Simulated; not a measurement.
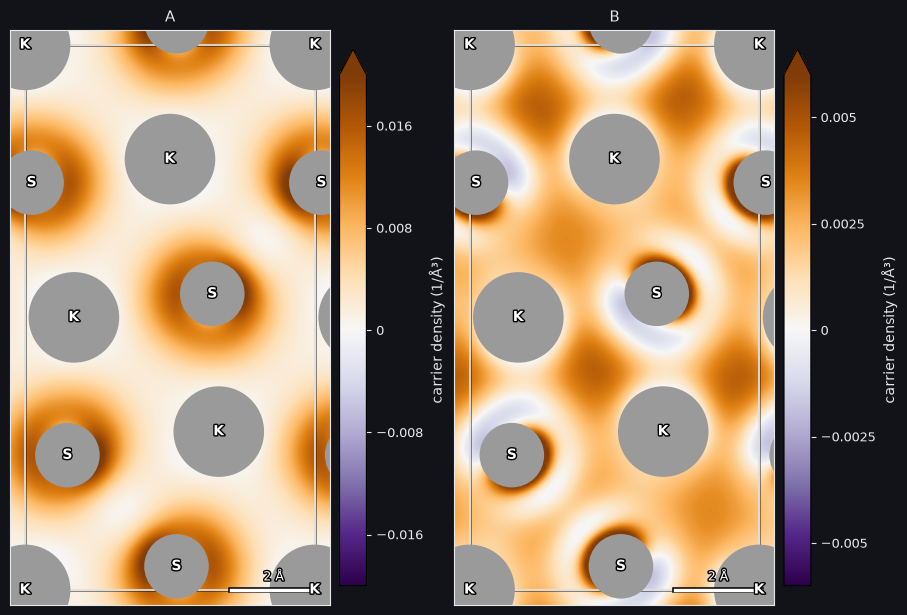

K2ZnS2, doped once with holes and once with electrons (1 e in the calculation's cell of 10 atoms, uniform background, atoms fixed). Each panel shows the carrier's density (positive where it sits) on the (001) plane of the conventional cell; grey discs cover the cores. Cores are masked to 1.0 Å (K), 0.8 Å (Zn) and 0.7 Å (S). This is very heavy doping.

Space group Ibam. The cell comes from a database of computed structures, not from a measurement.

Theory: DFT PBEsol, scalar-relativistic, plane waves, PAW.

Q: Which panel shows the hole and which the electron?

A: A is the hole: outside the cores it is densest at the edge of the masked core of S; it divides as S about 75 %, K about 20 % and Zn little. B is the electron: outside the cores it is densest at the edge of the masked core of Zn; it divides as S about 50 %, K about 40 % and Zn about 10 %. Shares are sums over atomic cells sized by the Bader volumes, which fill 35 % (K), 10 % (Zn) and 55 % (S) of the cell, so only an excess over these marks a preference; they are shares of the net change, screening included, and the band-edge orbitals themselves can be more concentrated.

Time and hardware: 3 timed runs behind this (inputs of 10 atoms) took 1.9 to 2 min of wall time each, on 2 threads of Arm Neoverse N1. Launch command: `dft run input.yaml --threads 2 --pin off --max-ram 4096MiB --backend cpu --events-out ev --progress --plain --runs-dir out`. The hosts were shared with other jobs. The program was a development build.
